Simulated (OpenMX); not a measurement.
Input

```
System.CurrrentDirectory             ./
System.Name                          ZrIr
DATA.PATH                            ./DFT_DATA13
level.of.stdout                      1
level.of.fileout                     1
Species.Number                       2
<Definition.of.Atomic.Species
  Ir  Ir7.0-s3p2d2f1         Ir_PBE13
  Zr  Zr7.0-s3p2d2           Zr_PBE13
Definition.of.Atomic.Species>

Atoms.Number                         2
Atoms.SpeciesAndCoordinates.Unit     FRAC
<Atoms.SpeciesAndCoordinates
    1  Ir    0.0000000000    0.0000000000    0.0000000000   7.500  7.500
    2  Zr    0.5000000000    0.5000000000    0.5000000000   6.000  6.000
Atoms.SpeciesAndCoordinates>

Atoms.UnitVectors.Unit               Ang
<Atoms.UnitVectors
     3.3180000000    0.0000000000    0.0000000000
     0.0000000000    3.3180000000    0.0000000000
     0.0000000000    0.0000000000    3.3180000000
Atoms.UnitVectors>

scf.XcType                           GGA-PBE
scf.SpinPolarization                 off
scf.ElectronicTemperature            580.226
scf.energycutoff                     400.0
scf.maxIter                          100
scf.EigenvalueSolver                 band
scf.Kgrid                            9 9 9
scf.Mixing.Type                      rmm-diisk
scf.Init.Mixing.Weight               0.05
scf.Min.Mixing.Weight                0.001
scf.Max.Mixing.Weight                0.3
scf.Mixing.History                   25
scf.Mixing.StartPulay                8
scf.criterion                        1.0e-8
scf.stress.tensor                    on
MD.Type                              nomd
```

Command:

```sh
openmx ZrIr.dat -nt 1 > ZrIr.std
```

Below, planes, directions and counts refer to the conventional cell (a = 3.32 Å, b = 3.32 Å, c = 3.32 Å, α = 90.00°, β = 90.00°, γ = 90.00°).

Space group Pm-3m.

The calculation used Kohn-Sham DFT of a periodic cell, PBE, OpenMX 2013 PBE set (OpenMX).

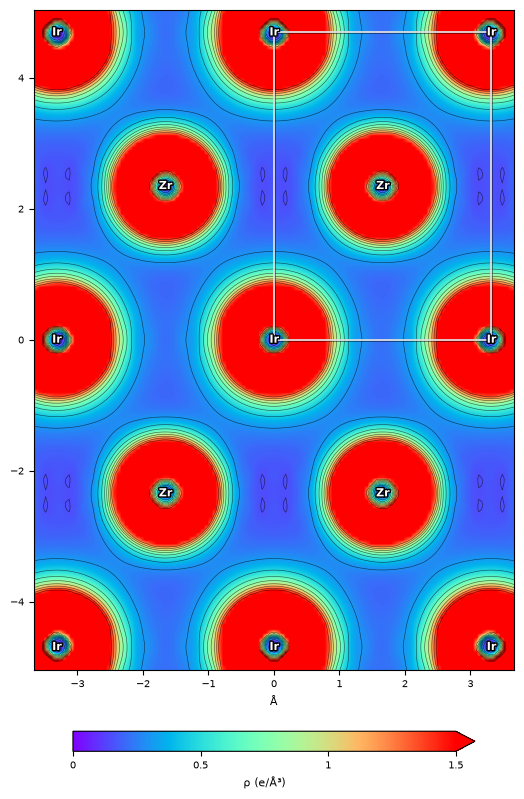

ZrIr. Valence charge density (pseudo) on the (011) plane of the conventional cell.

In a pseudopotential calculation such maps are meaningful between the atoms, not at the nuclei.

> What do the fields say about this system?

The plane passes through Ir and Zr nuclei. Zr–Ir (2.87 Å): the density is about 0.29 e/Å³ at the midpoint. Between the atoms the lowest density in this plane is 0.15 e/Å³.

Time and hardware: the PBE single point behind this (2 atoms in its input) took 2.1 min (wall time) on one thread of Arm Neoverse V1. The host was shared with other jobs, which can slow a run.
